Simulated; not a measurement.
TiAl

The calculation's input:

```
crystal:
  lattice:
    - [-3.1713456452, 3.1713456452, 3.1713456452]
    - [3.1713456452, -3.1713456452, 3.1713456452]
    - [3.1713456452, 3.1713456452, -3.1713456452]
  atoms:
    - { symbol: Ti, position: [0.5, 0.0, 0.5] }
    - { symbol: Ti, position: [0.0, 0.5, 0.5] }
    - { symbol: Ti, position: [0.0, 0.0, 0.0] }
    - { symbol: Ti, position: [0.5, 0.5, 0.0] }
    - { symbol: Al, position: [0.5, 0.5, 0.5] }
    - { symbol: Al, position: [0.0, 0.0, 0.5] }
    - { symbol: Al, position: [0.0, 0.5, 0.0] }
    - { symbol: Al, position: [0.5, 0.0, 0.0] }
basis:
  ecutwfc: 500
kpoints:
  mp_grid: { grid: [14, 14, 14] }
hamiltonian:
  xc: r2scan
scf:
  occupations: { method: gaussian, width: 0.15 }
output:
  forces: true
  stress: true
  eigenvalues: true
  write_density: true
  write_potential: true
  elf: true
  volumetric_format: npy
```

Launched as:

```sh
dft run input.yaml --threads 1 --pin off --max-ram 2560MiB --backend cpu --events-out ev --progress --plain --runs-dir out
```

Space group Pm-3m; a cell that goes back to a database of computed crystals (as listed there, or changed since), not necessarily the ambient phase; computed without spin polarisation.

Computed with an electronic-structure code, DFT r2SCAN, scalar-relativistic, plane waves, PAW.

What can the converged valence pseudo-density and electron localisation function tell about the bonding?

Ti–Al (2.75 Å): ρ is about 0.2 e/Å³ halfway; the ELF is about 0.25 at the midpoint (no localised pair shows between them).

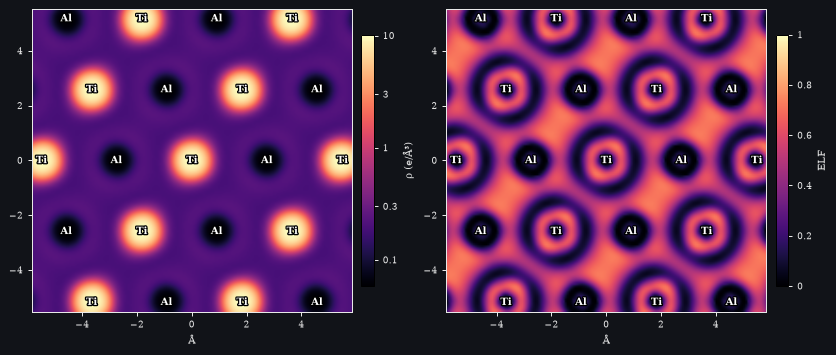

Computed valence pseudo-density and electron localisation function on the (010) plane of the calculation cell, in this order. 
